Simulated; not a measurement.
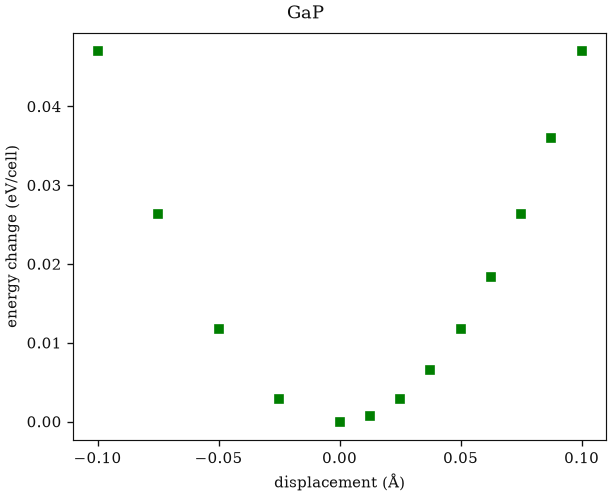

Plotted: energy change against displacement for GaP, space group F-43m (No. 216).

The given structure:
```xyz
2
Lattice="0.0000 2.7525 2.7525 2.7525 0.0000 2.7525 2.7525 2.7525 0.0000" Properties=species:S:1:pos:R:3 pbc="T T T"
Ga    0.0000    0.0000    0.0000
P     4.1288    4.1288    4.1288
```

How it was computed, with an electronic-structure code: all atoms of one element of a crystal moved along a line, all else fixed, by plane-wave density functional theory with PAW datasets, free energies less that of the undisturbed cell, pressure positive in compression; scalar-relativistic. Level: PBE, no spin polarisation.

| setting | value |
| --- | --- |
| wave cutoff | 420 eV |
| k mesh | 8×8×8 |
| occupations | Gaussian |
| smearing width | 0.05 eV |
| k shift | (0, 0, 0) (mesh steps) |
| start | relaxed |
| moved element | Ga |
| direction | (0.7071, −0.7071, 0) (Cartesian unit vector) |

The points at displacement −0.075, −0.025, 0.05 and 0.1 follow from computed ones by symmetry.

From this curve and the settings, what does the calculation give for the force along the direction (sum over moved atoms), pressure and gap on the k mesh at the same points?

The force along the direction (sum over moved atoms) falls from 0.94 eV/Å at displacement −0.1000 Å to −0.94 eV/Å at 0.1000 Å, and changes sign near 0.000 Å. The pressure goes from 0.364 GPa at displacement −0.1000 Å to 0.364 GPa at 0.1000 Å, not monotonically, with a low of 0.042 GPa at 0.0000 Å. The gap on the k mesh stays open and runs from 1.147 eV at displacement −0.1000 Å to 1.147 eV at 0.1000 Å, with its largest value, 1.583 eV, at 0.0000 Å.

```csv
displacement (Å),force along the direction (sum over moved atoms) (eV/Å),pressure (GPa),gap on the k mesh (eV)
-0.1000,0.94,0.364,1.147
-0.0750,0.71,0.223,1.251
-0.0500,0.47,0.122,1.358
-0.0250,0.23,0.062,1.470
0.0000,0.00,0.042,1.583
0.0125,-0.12,0.047,1.526
0.0250,-0.23,0.062,1.470
0.0375,-0.35,0.087,1.414
0.0500,-0.47,0.122,1.358
0.0625,-0.59,0.167,1.304
0.0750,-0.71,0.223,1.251
0.0875,-0.82,0.288,1.198
0.1000,-0.94,0.364,1.147
```

Time and hardware: 9 of the runs behind this (PBE single point; inputs of 2 atoms) took 2.5 to 15 s of wall time each (median 11 s), on one thread of Intel Xeon Platinum 8259CL (Skylake/Cascade Lake). Launch command: `dft run input.yaml --threads 1 --pin off --max-ram 2560MiB --backend cpu --events-out ev --progress --plain --runs-dir out`. The hosts were shared, so the times are rough. The program was a development build.
